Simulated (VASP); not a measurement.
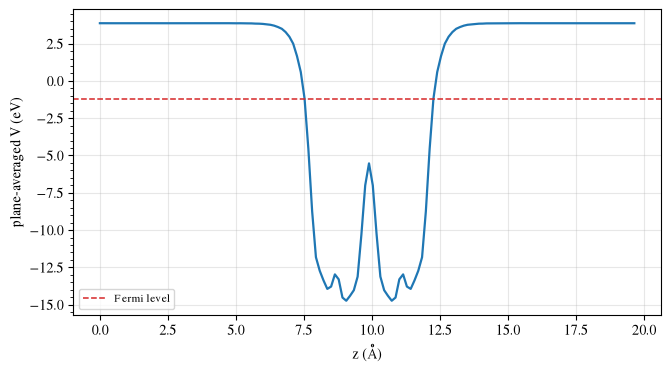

Figure 1: C (slab). Plane average of the electrostatic potential (local pseudopotential plus Hartree) felt by an electron across the slab.

Method: VASP, Kohn-Sham DFT of a periodic cell, PBEsol, VASP PAW PBE potentials, recommended.

Core electrons are frozen (PAW), and the valence fields are smoothed inside the atomic spheres.

```
C
1.0
     2.52207    0.00000    0.00000
    -2.52207    3.56674    0.00000
     0.00000    0.00000   19.78310
C
8
Direct
  0.96928 0.46928 0.41388
  0.28072 0.28072 0.41388
  0.98794 0.98794 0.46499
  0.26206 0.76206 0.46499
  0.98794 0.48794 0.53501
  0.26206 0.26206 0.53501
  0.96928 0.96928 0.58612
  0.28072 0.78072 0.58612
```

Question: How far above the Fermi level of the calculation is the vacuum level?

Answer: 5.0 eV.

Question: How thick is the slab, and how wide the vacuum?

Answer: The outermost nuclei are 3.4 Å apart, in 4 atomic planes; the rest of the cell's height, 16.4 Å, is vacuum.

Cost: the VASP run behind this needed 65 s on 8 MPI ranks of Intel Xeon Platinum 8488C (Sapphire Rapids). Command: `mpirun -np 8 vasp_std > vasp.out`. The host was shared with other jobs, which can slow a run.
